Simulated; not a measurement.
**Single-point calculation of HfS (part 2 of 2)**

HfS (slab, 8 atoms in the cell); DFT PBE, scalar-relativistic, plane waves, PAW, no spin polarisation; cutoff 420 eV, 12×12×1 k-mesh, Gaussian smearing of 0.1 eV. The structure derives from a Materials Project entry. It belongs to a series of runs on one base structure; here: vacuum: 22.

### Output, continued
```
  k-point 1: bands = ["-58.4750", "-58.2763", "-58.2169", "-57.7890", "-27.3663", "-27.1770", "-27.0486", "-26.8847", "-26.8681", "-26.8061", "-26.7872", "-26.7473", "-26.7285", "-26.5289", "-26.3461", "-26.3275", "-11.5516", "-11.0340", "-10.5462", "-8.4922", "-8.4693", "-8.4688", "-8.4467", "-8.4457", "-8.3924", "-8.3529", "-8.2839", "-8.2588", "-8.2583", "-8.2487", "-8.2410", "-8.2398", "-8.2273", "-8.2001", "-8.2000", "-8.1823", "-8.1813", "-8.1804", "-8.1800", "-8.1566", "-8.1233", "-7.7723", "-7.7568", "-7.7567", "-7.7365", "-7.7353", "-7.7219", "-7.6972", "-3.7704", "-2.5962", "-1.0834", "0.1044", "0.3990", "0.5212", "0.5770", "0.6941", "0.7766", "0.9479", "2.0213", "3.0044", "3.1558", "3.3169", "3.8385", "4.3889", "4.6951", "4.7567", "5.0402", "5.2587", "5.6841", "5.7141", "6.3220", "6.5956", "6.6314", "6.8134", "7.0019", "7.2618", "7.5640"]
  k-point 2: bands = ["-58.4723", "-58.2733", "-58.2139", "-57.7861", "-27.3551", "-27.1626", "-27.0370", "-26.9433", "-26.8818", "-26.8719", "-26.8130", "-26.8021", "-26.7434", "-26.5163", "-26.4110", "-26.3423", "-11.3110", "-10.8561", "-10.4591", "-8.4899", "-8.4708", "-8.4694", "-8.4464", "-8.4432", "-8.3870", "-8.3591", "-8.2568", "-8.2545", "-8.2472", "-8.2442", "-8.2409", "-8.2205", "-8.2071", "-8.1964", "-8.1937", "-8.1892", "-8.1846", "-8.1811", "-8.1649", "-8.1302", "-8.1116", "-7.7679", "-7.7535", "-7.7529", "-7.7395", "-7.7363", "-7.7283", "-7.6698", "-3.4445", "-2.3732", "-1.0517", "-0.7882", "-0.3444", "-0.1258", "0.4113", "0.5344", "0.6169", "1.1742", "2.0521", "2.3649", "2.9813", "3.2728", "3.4704", "4.2270", "4.4980", "5.0871", "5.2675", "5.3500", "5.8391", "6.0169", "6.2977", "6.5688", "6.8194", "7.0062", "7.3168", "7.6126", "7.7417"]
  k-point 18: bands = ["-58.4590", "-58.2590", "-58.1996", "-57.7718", "-27.3013", "-27.0944", "-27.0926", "-27.0732", "-27.0453", "-27.0061", "-26.9858", "-26.9802", "-26.9470", "-26.5810", "-26.5458", "-26.4552", "-10.0534", "-9.9548", "-9.8705", "-8.4809", "-8.4785", "-8.4689", "-8.4380", "-8.4188", "-8.3890", "-8.3628", "-8.2557", "-8.2439", "-8.2346", "-8.2335", "-8.2229", "-8.2101", "-8.1954", "-8.1947", "-8.1861", "-8.1742", "-8.1665", "-8.1639", "-8.1370", "-8.1357", "-7.8155", "-7.7621", "-7.7532", "-7.7460", "-7.7405", "-7.7225", "-7.7225", "-7.0495", "-2.7305", "-2.6148", "-2.1911", "-1.9695", "-1.9117", "-1.8219", "-1.3752", "-1.1434", "-0.8433", "0.7587", "1.3417", "2.0054", "3.9678", "4.0719", "4.1525", "4.2741", "4.4139", "5.4656", "6.1766", "6.3772", "6.5834", "6.6275", "7.2778", "7.4125", "7.5349", "7.8883", "8.0987", "8.1917", "8.8308"]
```

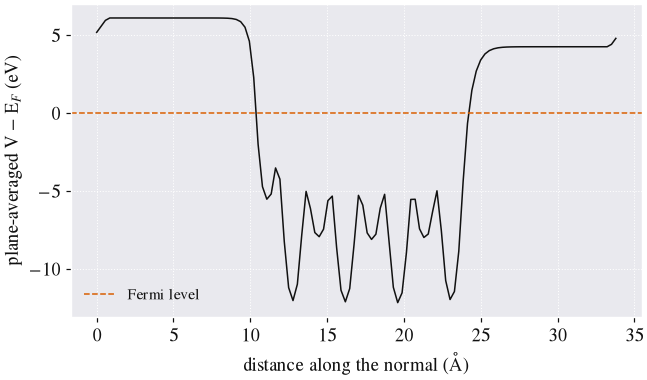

Fig. 1: Plane average of the electrostatic potential energy of an electron across the cell, from the Fermi level. The vacuum level lies 4.24 eV above the Fermi level on the upper side and 6.09 eV on the lower.

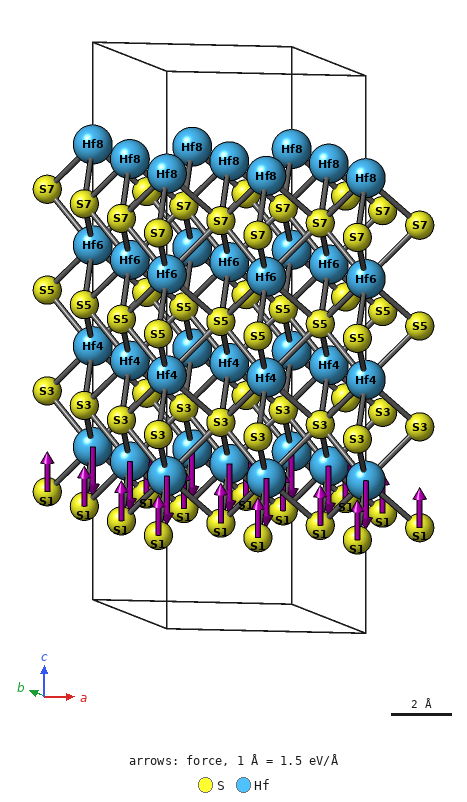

Fig. 2: Forces on the atoms as pink arrows (ball-and-stick view of the 2 × 2 repeat of the cell, with the vacuum cut short, seen slightly off an axis; bonded neighbours outside the cell are drawn too; atoms are numbered from 1 in the order of the input); the smallest are left out. The largest act on Hf2 (2.54 eV/Å); S1 (2.09 eV/Å). The geometry is not a stationary point of this energy.

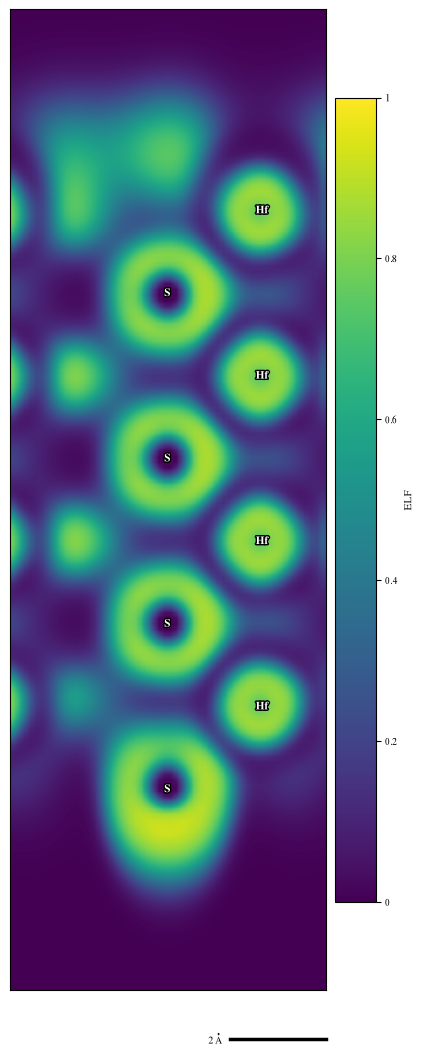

Fig. 3: Electron localisation function on the (110) plane of the calculation cell, a cut from vacuum to vacuum. Atoms in the plane: S and Hf. Hf–S (2.61 Å): the ELF is about 0.40 at the midpoint (a polar contact without a shared pair, in a metal). The strong features right at Hf lie inside the PAW spheres (semicore, d or f shells) and say nothing about bonding. In a PAW calculation such maps are meaningful between the atoms, not at the nuclei.

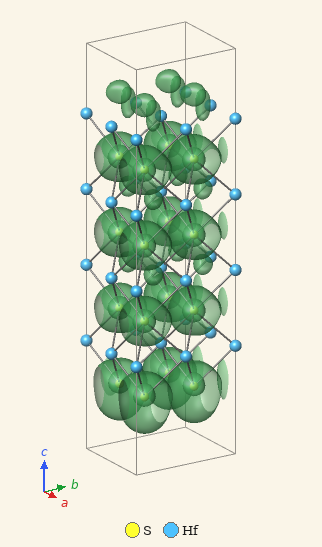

Fig. 4: Isosurface of the electron localisation function at 0.65 (green), seen slightly off an axis. Only the valence region is drawn (cores and ρ < 0.01 e/Å³ removed). Sticks mark near contacts. Counts are for one cell; the picture repeats the cell along the surface. Profiles from the grid: Hf–S (2.61 Å): the ELF is about 0.40 at the midpoint; no shared pair; the contact is polar.

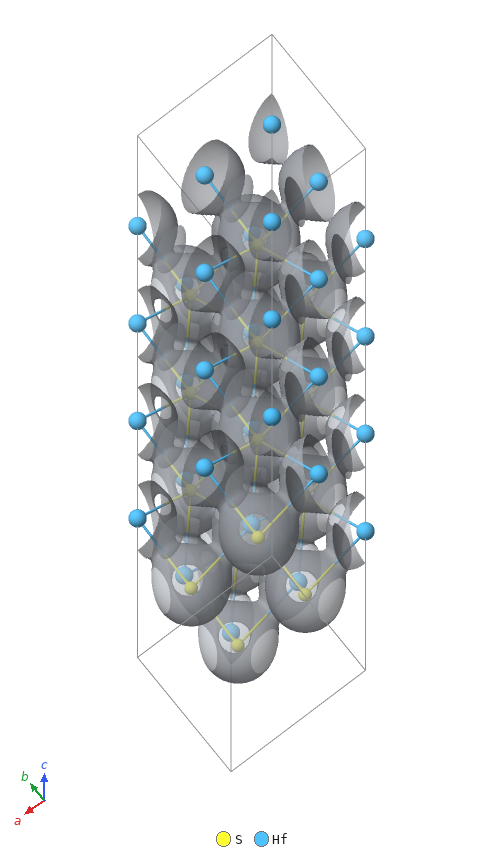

Fig. 5: Isosurface of the valence charge density (pseudo) at 0.3 e/Å³ (grey), seen at an oblique angle. Sticks mark near contacts. At this value the density is joined into sheets; it holds about 90 % of the electrons treated as valence (semicore included). On the grid the lowest density along these lines, outside the cores, is 0.41 e/Å³ (Hf–S, 2.61 Å).

This output came from the following input.

### Input file
```yaml
crystal:
  lattice:
    - [3.3985585983, 0.0, 0.0]
    - [-1.6992792991, 2.9432380824, 0.0]
    - [0.0, 0.0, 34.0791349422]
  atoms:
    - { symbol: S, position: [0.6666666667, 0.3333333333, 0.3227781462] }
    - { symbol: Hf, position: [0.0, 0.0, 0.3734129616] }
    - { symbol: S, position: [0.6666666667, 0.3333333333, 0.4240477769] }
    - { symbol: Hf, position: [0.0, 0.0, 0.4746825923] }
    - { symbol: S, position: [0.6666666667, 0.3333333333, 0.5253174077] }
    - { symbol: Hf, position: [0.0, 0.0, 0.5759522231] }
    - { symbol: S, position: [0.6666666667, 0.3333333333, 0.6265870384] }
    - { symbol: Hf, position: [0.0, 0.0, 0.6772218538] }
basis:
  ecutwfc: 420
kpoints:
  mp_grid: { grid: [12, 12, 1] }
hamiltonian:
  xc: pbe
scf:
  occupations: { method: gaussian, width: 0.1 }
output:
  forces: true
  stress: true
  eigenvalues: true
  write_density: true
  write_potential: true
  elf: true
  volumetric_format: npy
efield:
  axis: 3
  dipole_correction: true
  ramp_width: 0.04
```

Run as:
```bash
dft run input.yaml --threads 1 --pin off --max-ram 2560MiB --backend cpu --events-out ev --progress --plain --runs-dir out
```

### Summary

| quantity | value |
| --- | --- |
| outcome | converged |
| electrons treated | 128 |
| free energy | −66502.9698 eV |
| work function, top face | 4.24 eV |
| work function, bottom face | 6.09 eV |
| Fermi energy | 4.175 eV |
| gap on the k-point mesh | none (metallic) |
| work function (upper face) | 4.24 eV |
| largest force (length of the vector) | 2.540 eV/Å |
| hardware | 1 thread of Arm Neoverse V2, 24 GiB of memory available, shared host |
| wall time | 65 s |
| peak memory | 0.69 GiB |

### Remarks

The program warns: the exchange-correlation potential is rough where the density is thin. Spin–orbit coupling is left out, which matters for Hf.
